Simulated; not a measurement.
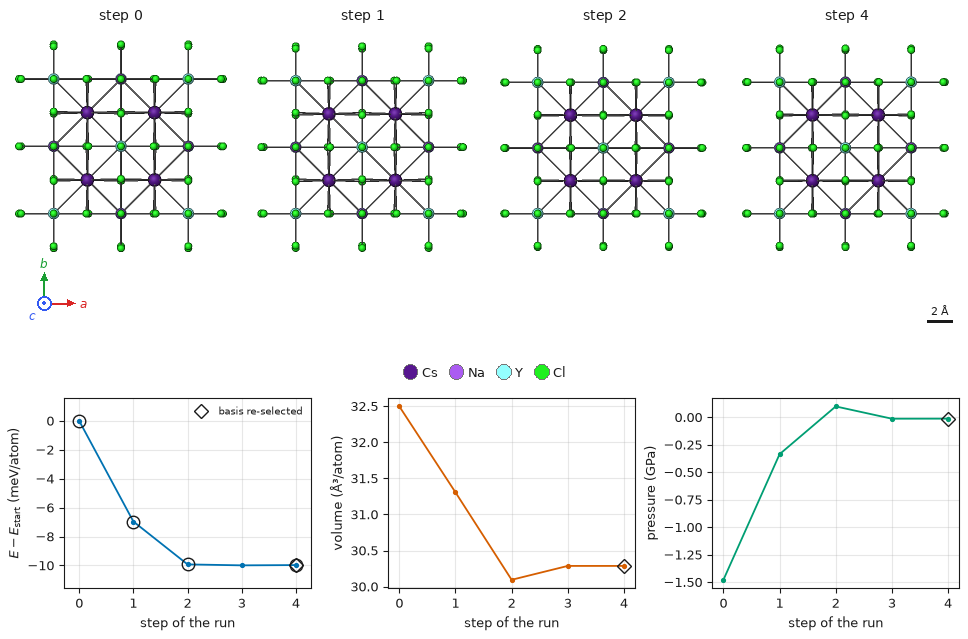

Frames of a relaxation of a crystal of Cs$_{2}$NaYCl$_{6}$ (set up in Fm-3m), marked on the history of the run. Style: ball-and-stick. Shown: the conventional cell (4 times the calculation's cell), along the c axis. Lengths and directions refer to the drawn axes.

All numbers below come from DFT PBEsol, scalar-relativistic, plane waves, PAW. Set-up: plane-wave cutoff 420 eV; k-point mesh 4 × 4 × 4; occupations gaussian; smearing width 0.02 eV; no spin polarisation; cell and atoms relaxed; force threshold 0.005 eV/Å; at most 80 steps.

**What happens along the run?**

The largest moves relative to the cell, 0.019 Å, are those of Cl atoms. Cs and Y and Na stay in place. The drawn cell changes as follows: a = b = c 10.914 → 10.660 Å (−2.3 %); the volume changes by −6.8 %. Some distances before and after: Cl–Cs 3.859 → 3.770 Å, Cl–Na 2.810 → 2.726 Å, Cl–Y 2.647 → 2.604 Å. The space group stays Fm-3m (No. 225). Over 3 accepted moves (4 points after the start) the energy falls by 10.0 meV per atom. The largest force component goes from 0.17 to 0.00061 eV/Å. Pressure: −1.48 GPa at the start and −0.01 GPa at the end. At 1 point the geometry stayed and the basis and grid were re-selected for the new cell (energy shift of less than 0.05 meV per atom at most each time). Cost: 8.8 s on 8 threads of Arm Neoverse V1 (shared host), peak memory 1 GiB. From step 0 to 1: Cl atoms move most (0.02 Å), volume −3.7 %, energy −7.0 meV per atom. From step 1 to 2: Cl atoms move most (0.04 Å), volume −3.9 %, energy −3.0 meV per atom. From step 2 to 4: volume +0.6 %, energy 0.0 meV per atom.

```tsv
step	E − E(0), meV/atom	largest force component, eV/Å	pressure, GPa	volume, Å³/atom	note
0	0.00	0.1721	-1.48	32.497	
1	-6.96	0.1743	-0.34	31.306	
2	-9.93	0.0130	0.10	30.095	
3	-9.99	0.0006	-0.01	30.287	
4	-9.97	0.0006	-0.01	30.287	same geometry, new basis
```
